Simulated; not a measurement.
A periodic structure is given below.

```
CELL_PARAMETERS angstrom
2.73427 0.00000 0.00000
0.26004 2.77116 0.00000
0.04083 0.28919 3.80080
ATOMIC_POSITIONS crystal
Rh 0.23107 0.25345 0.23963
Rh 0.76893 0.74655 0.76037
```

Q: What would you see if this were drawn?

A: The element is rhodium. It belongs to space group P-1 (No. 2) and has a primitive triclinic lattice. The cell holds two atoms.

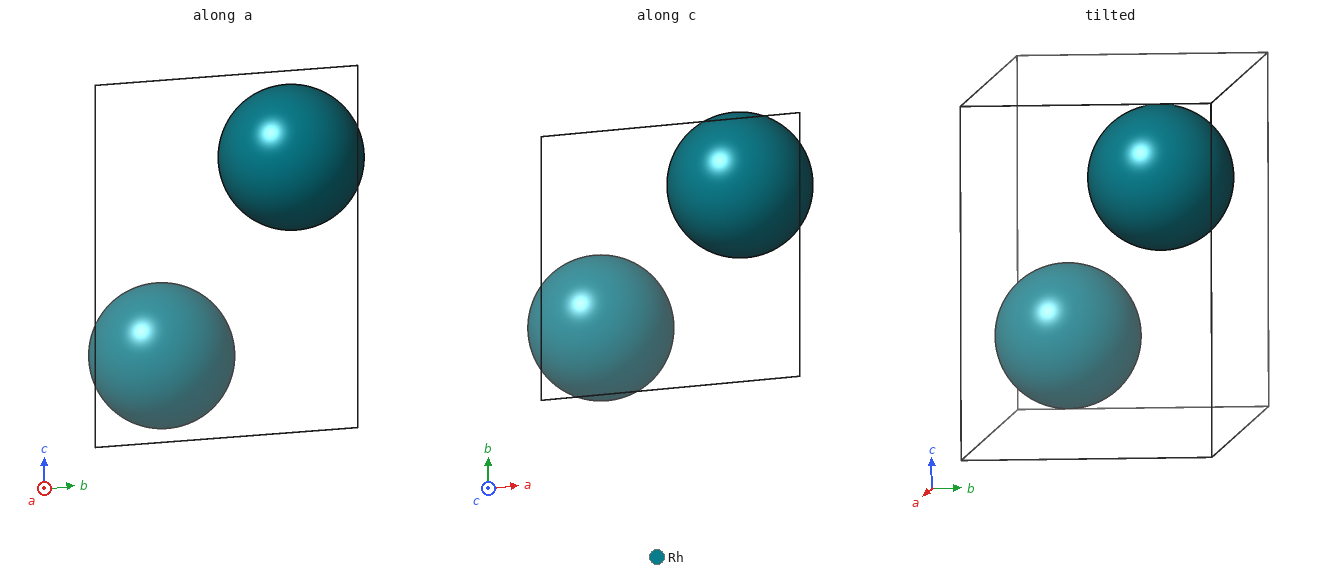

This spheres-only model is shown along the a axis, along the c axis and slightly off an axis. The wireframe shows the conventional unit cell.

Its origin is a structure as deposited in the Crystallography Open Database. The cell was then strained or its atoms displaced on purpose. It was the input of a calculation with the program.

At this level of theory the cell isn't at rest (force components up to 0.8 eV/Å), so its distances can differ from those at equilibrium, the more so the softer the solid.

Time and hardware: the PBE single point behind this (2 atoms in its input) took 15 s (wall time) on one thread of Intel Xeon Platinum 8488C (Sapphire Rapids), with a peak memory of 0.62 GiB. The host was shared, and the program was a development build.
